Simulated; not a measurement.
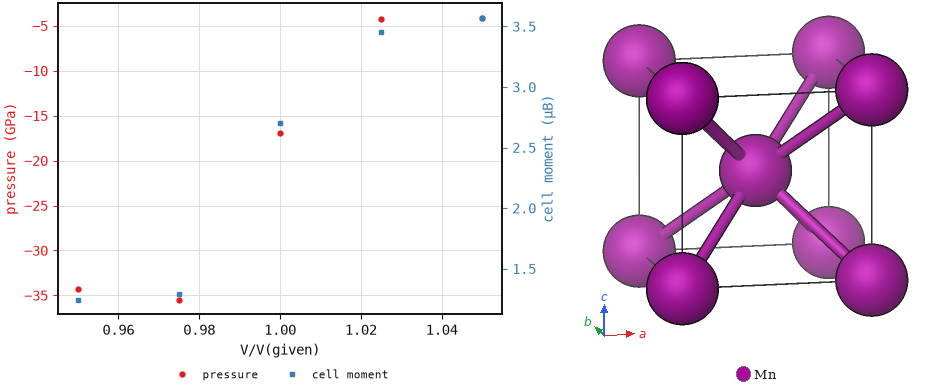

The picture above shows the pressure and cell moment against V/V(given) for Mn, space group Im-3m (No. 229). The conventional cell is drawn beside the plot.

The given structure:
```cif
data_structure
_symmetry_space_group_name_H-M 'P 1'
_symmetry_Int_Tables_number 1
_cell_length_a 2.6682
_cell_length_b 2.6682
_cell_length_c 2.6682
_cell_angle_alpha 109.471
_cell_angle_beta 109.471
_cell_angle_gamma 109.471
_cell_volume 14.62
loop_
_atom_site_label
_atom_site_type_symbol
_atom_site_fract_x
_atom_site_fract_y
_atom_site_fract_z
_atom_site_occupancy
Mn1 Mn 0.00000 0.00000 0.00000 1
```

Computed with an electronic-structure code: periodic Kohn-Sham DFT of a crystal at fixed atoms, scaled to the stated factor times the given cell; pressure positive in compression. Level: PBE, collinear spin. The state reached is ferromagnetic.

```json
{"setting": "method", "value": "frozen-core PAW"}
{"setting": "relativity", "value": "scalar"}
{"setting": "k mesh", "value": "19×19×19"}
{"setting": "occupations", "value": "Fermi–Dirac"}
{"setting": "smearing width", "value": "0.03 eV"}
{"setting": "wave cutoff", "value": "420 eV"}
{"setting": "PAW set", "value": "soft_2"}
```

V(given) is 14.62 Å³/atom.

### What does the pressure do across the range?

It goes from −34.3 GPa at V/V(given) 0.950 to −4.1 GPa at 1.050, not monotonically, with a low of −35.5 GPa at 0.975.

### Read off the course of the cell moment.

It rises from 1.239 μB at V/V(given) 0.950 to 3.573 μB at 1.050.

Limits of the calculation: cell far from its zero-pressure volume; the volumes run don't bracket the minimum of the energy, so any equilibrium value is extrapolated; the moment on Mn can depend on the start.

The computed values:

```csv
V/V(given),pressure (GPa),cell moment (μB)
0.950,-34.3,1.239
0.975,-35.5,1.287
1.000,-17.0,2.700
1.025,-4.2,3.450
1.050,-4.1,3.573
```

Time and hardware: 5 timed runs behind this took 24 to 74 s of wall time each (median 30 s), on one thread (processor not recorded). The program was a development build.
